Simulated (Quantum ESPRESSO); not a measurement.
# A series of single points on SnSb

System: SnSb (R-3m, 2 atoms in the cell).
Method: Kohn-Sham DFT of a periodic cell, LDA, PseudoDojo 0.4.1 SR LDA standard, no spin polarisation (Quantum ESPRESSO 7.5).

The 7 runs differ only in the geometry, by an even scaling of the cell at fixed fractional positions. The structure derives from an entry of the Crystallography Open Database.

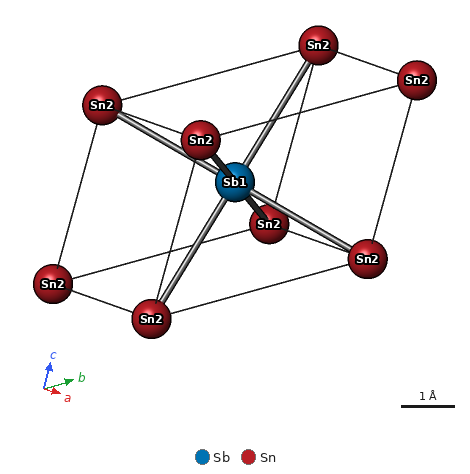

Figure 1. The structure of run 4 (ball-and-stick view of the reduced cell, seen slightly off an axis; atoms are numbered from 1 in the order of the input).

**Input of run 4**
```
&CONTROL
  calculation = 'scf'
  prefix = 'pwscf'
  outdir = './tmp'
  pseudo_dir = './pseudo'
  tprnfor = .true.
  tstress = .true.
  disk_io = 'nowf'
/
&SYSTEM
  ibrav = 0
  nat = 2
  ntyp = 2
  ecutwfc = 84
  nbnd = 22
  occupations = 'smearing'
  smearing = 'fd'
  degauss = 0.00367493
/
&ELECTRONS
  conv_thr = 4d-10
  electron_maxstep = 120
  mixing_beta = 0.5
/
ATOMIC_SPECIES
Sb   121.7600 Sb.upf
Sn   118.7100 Sn.upf
CELL_PARAMETERS angstrom
   2.1534146819    1.2432745463    3.5737473948
  -2.1534146819    1.2432745463    3.5737473948
   0.0000000000   -2.4865490925    3.5737473948
ATOMIC_POSITIONS crystal
Sb     0.5000000000    0.5000000000    0.5000000000
Sn     0.0000000000    0.0000000000    0.0000000000
K_POINTS automatic
8 8 8 0 0 0
```

Command:
```bash
OMP_NUM_THREADS=1 pw.x -in pw.in > pw.out
```

Lattice vectors (Å) and fractional positions of run 4:
```
   2.153415    1.243275    3.573747
  -2.153415    1.243275    3.573747
   0.000000   -2.486549    3.573747
Sb  0.500000  0.500000  0.500000
Sn  0.000000  0.000000  0.000000
```

Run 6 differs from it as follows:
```diff
-   2.1534146819    1.2432745463    3.5737473948
-  -2.1534146819    1.2432745463    3.5737473948
-   0.0000000000   -2.4865490925    3.5737473948
+   2.1817523353    1.2596352981    3.6207757799
+  -2.1817523353    1.2596352981    3.6207757799
+   0.0000000000   -2.5192705961    3.6207757799
```

**Results, with one run withheld**

```tsv
run	volume per atom (Å³)	free energy per atom, from the lowest run given (meV)	pressure (GPa)
1	26.982	2.21	1.31
2	27.556	0.00	−0.07
3	28.130	2.43	−1.28
4	28.704	8.93	−2.35
5	29.278	19.02	−3.29
6	29.852	?	?
7	30.426	48.43	−4.88
```

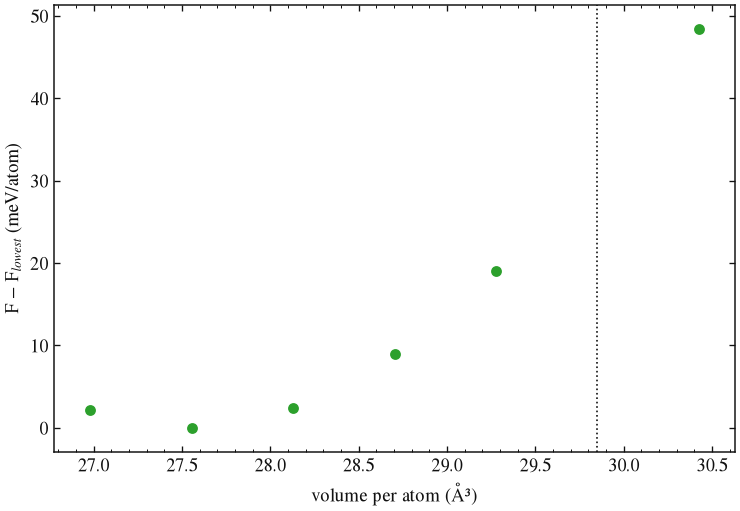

Figure 2. Free energy per atom of the runs given; the dotted line marks run 6.

Estimate the energy of run 6 from the others.

A cubic polynomial in V^(−2/3) (the Birch–Murnaghan form), fitted to the 6 runs given, misses them by at most 0.01 meV per atom. With x = V^(−2/3) − 0.10724 Å⁻², it reads F = 5.8738 − 4789.4 x + 9.6689e+05 x² + 4.1246e+06 x³ (meV per atom). At run 6 it gives 32.32 meV per atom, and the run itself gives 32.31. The slope of the fit gives a pressure −dF/dV of −4.12 GPa there, and the run prints −4.13 GPa. The fit has its minimum at 27.531 Å³ per atom, where V d²F/dV² gives 62 GPa. Cell shape and fractional positions are held, so this is the stiffness under even scaling; the relaxed bulk modulus wasn't computed.

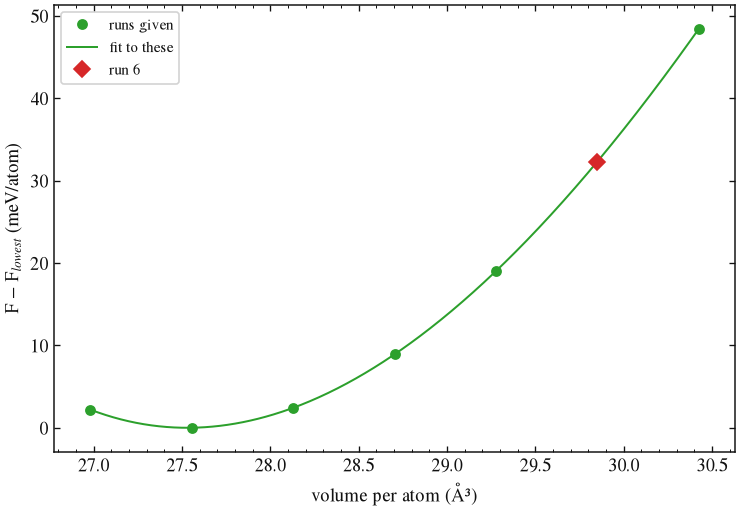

Figure 3. The fit and the withheld run.

**Some lines of the output (run 6)**
```
[...]
     unit-cell volume          =     402.9023 (a.u.)^3
     number of k points=    65  Fermi-Dirac smearing, width (Ry)=  0.0037
     total energy              =    -338.63483476 Ry
     total energy              =    -338.63566193 Ry
     total energy              =    -338.63571814 Ry
     total energy              =    -338.63572575 Ry
     total energy              =    -338.63572783 Ry
     total energy              =    -338.63572785 Ry
     the Fermi energy is     9.4735 ev
!    total energy              =    -338.63572785 Ry
     The total energy is F=E-TS. E is the sum of the following terms:
     Computing stress (Cartesian axis) and pressure
          total   stress  (Ry/bohr**3)                   (kbar)     P=      -41.29
```

Cost: 7 timed runs behind this (LDA single point; inputs of 2 atoms) took 88 s to 1.9 min of wall time each (median 92 s), on one thread of Arm Neoverse V1. The hosts were shared with other jobs.
